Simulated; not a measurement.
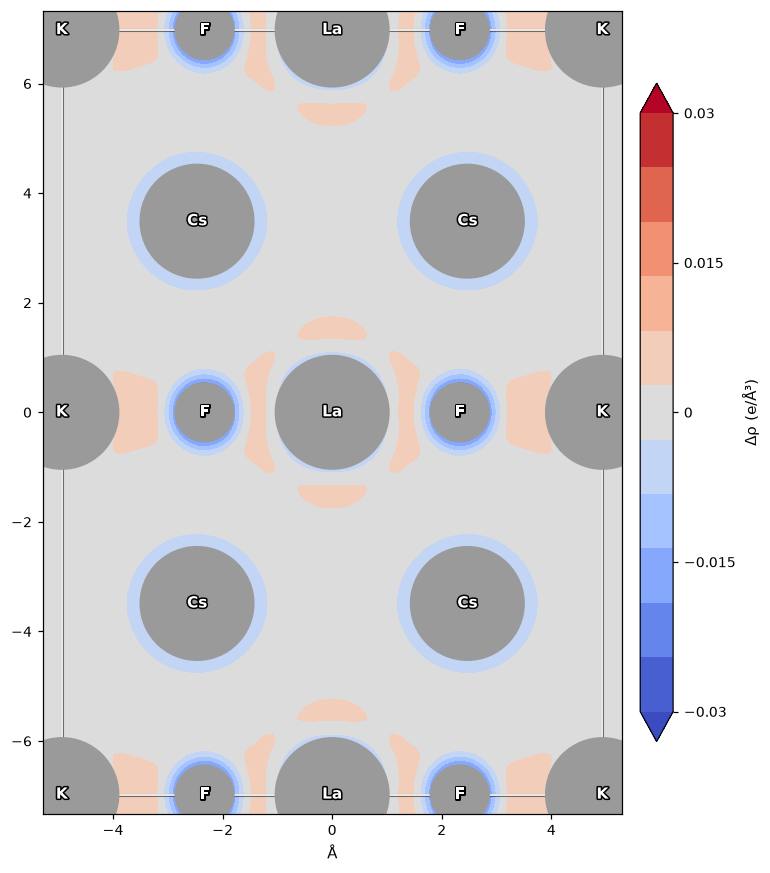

Cs2KLaF6: difference of two self-consistent densities at the same geometry, ρ(LDA) − ρ(PBE), on the (101) plane of the conventional cell. Grey discs cover the cores, where the PAW densities can't be compared. Cores are masked to 1.0 Å (K), 1.0 Å (Cs), 1.0 Å (La) and 0.6 Å (F).

Space group Fm-3m. The cell comes from a database of computed structures, not from a measurement.

Both runs: unnamed code, scalar-relativistic, plane waves and PAW, same cutoff, k-points and PAW files (made with PBE).

```
K Cs La F
1.0
     9.86755    0.00000    0.00000
     0.00000    9.86755    0.00000
     0.00000    0.00000    9.86755
K Cs La F
4 8 4 24
Direct
  0.50000 0.00000 0.00000
  0.00000 0.50000 0.00000
  0.00000 0.00000 0.50000
  0.50000 0.50000 0.50000
  0.25000 0.25000 0.25000
  0.75000 0.75000 0.25000
  0.75000 0.25000 0.75000
  0.25000 0.75000 0.75000
  0.75000 0.25000 0.25000
  0.25000 0.75000 0.25000
  0.25000 0.25000 0.75000
  0.75000 0.75000 0.75000
  0.00000 0.00000 0.00000
  0.50000 0.50000 0.00000
  0.50000 0.00000 0.50000
  0.00000 0.50000 0.50000
  0.23619 0.00000 0.00000
  0.73619 0.50000 0.00000
  0.73619 0.00000 0.50000
  0.23619 0.50000 0.50000
  0.76381 0.00000 0.00000
  0.26381 0.50000 0.00000
  0.26381 0.00000 0.50000
  0.76381 0.50000 0.50000
  0.00000 0.23619 0.00000
  0.50000 0.73619 0.00000
  0.50000 0.23619 0.50000
  0.00000 0.73619 0.50000
  0.50000 0.26381 0.00000
  0.00000 0.76381 0.00000
  0.00000 0.26381 0.50000
  0.50000 0.76381 0.50000
  0.00000 0.00000 0.23619
  0.50000 0.50000 0.23619
  0.50000 0.00000 0.73619
  0.00000 0.50000 0.73619
  0.50000 0.00000 0.26381
  0.00000 0.50000 0.26381
  0.00000 0.00000 0.76381
  0.50000 0.50000 0.76381
```

**How does the change of level move the electrons?**

Against PBE, and outside the masked cores, the largest gain, 0.005 e/Å³, lies 1.3 Å from a potassium nucleus and 1.3 Å from a fluorine one, and the largest loss lies at the edge of the masked core of F.
- Bader charges are K +0.88, Cs +0.91, La +2.23 and F −0.82 e with PBE and K +0.87, Cs +0.91, La +2.21 and F −0.82 e with LDA.
- At this volume the pressure is 0 GPa with PBE and −4 GPa with LDA.
- The gap on the mesh is 6.06 eV with PBE and 5.71 eV with LDA.

Time and hardware: two timed runs behind this (inputs of 10 atoms) needed 48 s of wall time each, on 2 threads of Arm Neoverse N1. Launch command: `dft run input.yaml --threads 2 --pin off --max-ram 4096MiB --backend cpu --events-out ev --progress --plain --runs-dir out`. The hosts were shared with other jobs. The program was a development build.
